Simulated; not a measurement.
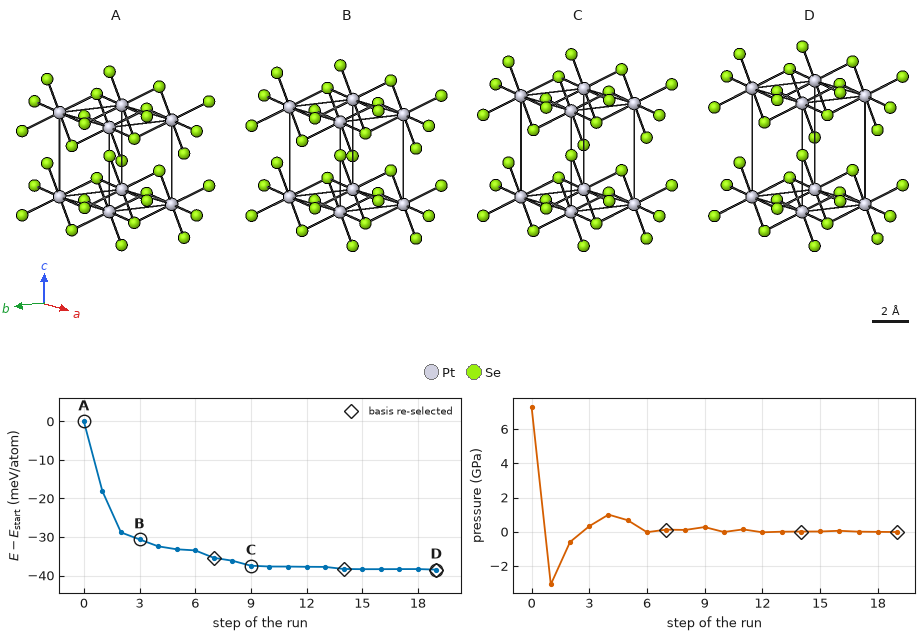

Frames of a relaxation of solid PtSe$_{2}$ (set up in P-3m1), marked on the history of the run. Style: ball-and-stick. Shown: the cell of the calculation, from a free direction.

Theory: DFT PBE, scalar-relativistic, plane waves, PAW. Settings: plane-wave cutoff 420 eV; k-point mesh 12 × 12 × 8; occupations gaussian; smearing width 0.1 eV; no spin polarisation; cell and atoms relaxed; force threshold 0.005 eV/Å; at most 80 steps.

Describe the path.

Answer. The energy falls by 38.5 meV per atom in 16 accepted moves (19 points after the start). The largest force component goes from 0.56 to 0.00064 eV/Å. The pressure goes from 7.31 to −0.01 GPa. The SCF was repeated 3 times at an unchanged geometry on a basis and grid sized afresh for the cell, which shifted the energy by 1.9 meV per atom at most. The largest moves relative to the cell, 0.33 Å, are those of Se atoms. Pt stays in place. Cell: a = b 3.724 → 3.752 Å (+0.7 %), c 5.062 → 6.527 Å (+28.9 %). Volume +30.9 %. Among the contacts that change: Se–Se 3.321 → 4.473 Å, Pt–Se 2.495 → 2.530 Å. The space group stays P-3m1 (No. 164). The run took 4.5 min on 1 thread of Intel(R) Xeon(R) Platinum 8259CL CPU @ 2.50GHz (Skylake/Cascade Lake) (shared host), peak memory 0.59 GiB. Energy changes below include the shifts from bases selected anew. From step 0 to 3: Se atoms move most (0.06 Å), volume +10.2 %, energy −30.6 meV per atom. From step 3 to 9: Se atoms move most (0.14 Å), volume +10.7 %, energy −6.8 meV per atom. From step 9 to 19: Se atoms move most (0.09 Å), volume +7.3 %, energy −1.0 meV per atom.

```csv
step,"E − E(0), meV/atom","largest force component, eV/Å","pressure, GPa","volume, Å³/atom",note
0,0.00,0.5637,7.31,20.265,
1,-18.11,0.1497,-3.07,22.881,
2,-28.81,0.0781,-0.59,22.205,
3,-30.62,0.0108,0.33,22.327,
4,-32.41,0.0963,1.01,22.862,
5,-33.19,0.0694,0.68,23.303,
6,-33.48,0.0039,-0.02,23.482,
7,-35.40,0.0060,0.13,23.482,"same geometry, new basis"
8,-36.15,0.0071,0.11,23.795,
9,-37.46,0.0408,0.28,24.721,
10,-37.66,0.0320,-0.01,24.986,
11,-37.68,0.0245,0.14,25.672,
12,-37.74,0.0010,-0.03,25.610,
13,-37.76,0.0000,0.01,25.524,
14,-38.30,0.0007,0.02,25.524,"same geometry, new basis"
15,-38.36,0.0003,0.02,25.790,
16,-38.35,0.0106,0.06,26.348,
17,-38.34,0.0006,0.01,26.468,
18,-38.33,0.0007,0.00,26.519,
19,-38.47,0.0006,-0.01,26.519,"same geometry, new basis"
```

Limits of the set-up: without a dispersion correction the spacing of layers or molecules that only dispersion holds together is unreliable.
